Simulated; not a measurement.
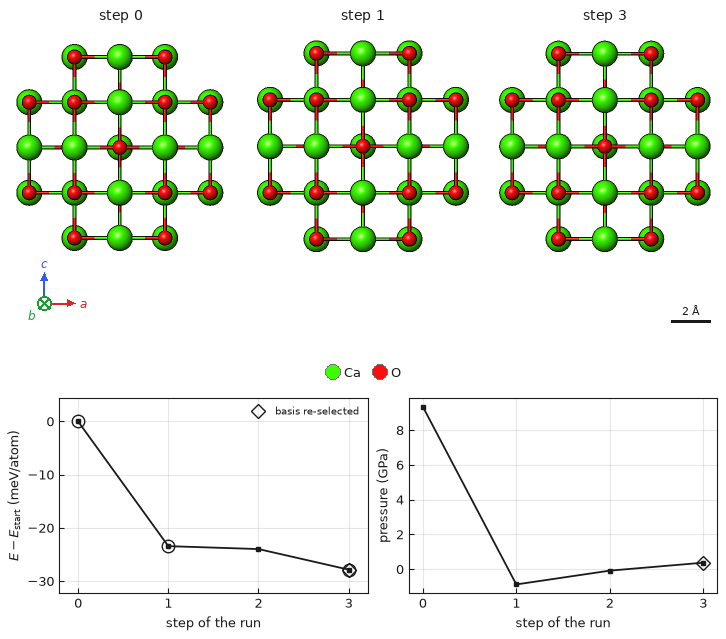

Frames of a relaxation of a crystal of CaO (a generated structure, set up in Fm-3m) (coarse preliminary run), marked on the history of the run. A ball-and-stick model of the conventional cell (4 times the calculation's cell), seen along the b axis. Lengths and directions refer to the drawn axes.

Case: Mg → Ca on all its sites, cell and atoms relaxed.

Method: DFT PBE, scalar-relativistic, plane waves, PAW.

The input:
```yaml
crystal:
  lattice:
    - [0.0, 2.3555123086, 2.3555123086]
    - [2.3555123086, 0.0, 2.3555123086]
    - [2.3555123086, 2.3555123086, 0.0]
  atoms:
    - { symbol: Ca, position: [0.0, 0.0, 0.0] }
    - { symbol: O, position: [0.5, 0.5, 0.5] }
basis:
  ecutwfc: 420
kpoints:
  mp_grid: { grid: [8, 8, 8] }
hamiltonian:
  xc: pbe
scf:
  occupations: { method: gaussian, width: 0.1 }
output:
  forces: true
  stress: true
  eigenvalues: true
relax:
  adjacent_minimum: "off"
  f_tol: 0.05
  max_steps: 60
  cell: { stress_tol: 0.5 }
```

Command:
```bash
dft run input.yaml --threads 1 --pin off --max-ram 2560MiB --backend cpu --events-out ev --progress --plain --runs-dir out
```

### What happens along the run?

No atom moves by more than 0.005 Å relative to the cell. The drawn cell changes as follows: a = b = c 4.711 → 4.825 Å (+2.4 %); the volume changes by +7.4 %. Among the contacts that change: Ca1–Ca1 3.331 → 3.412 Å, Ca1–O2 2.356 → 2.413 Å. The space group stays Fm-3m (No. 225). Over 2 accepted moves (3 points after the start) the energy falls by 27.8 meV per atom. All forces vanish by symmetry, so only the cell relaxes. Pressure: 9.36 GPa at the start and 0.38 GPa at the end. At 1 point the geometry stayed and the basis and grid were re-selected for the new cell (energy shift of 3.9 meV per atom at most each time). Energy changes below include the shifts from bases selected anew. From step 0 to 1: volume +8.2 %, energy −23.4 meV per atom. From step 1 to 3: volume −0.7 %, energy −4.4 meV per atom.

Time and hardware: the PBE cell relaxation behind this (2 atoms in its input) took 4.1 s on one thread of Intel Xeon Platinum 8488C (Sapphire Rapids), with a peak memory of 0.34 GiB. The host was shared, so the time is rough. The program was a development build.
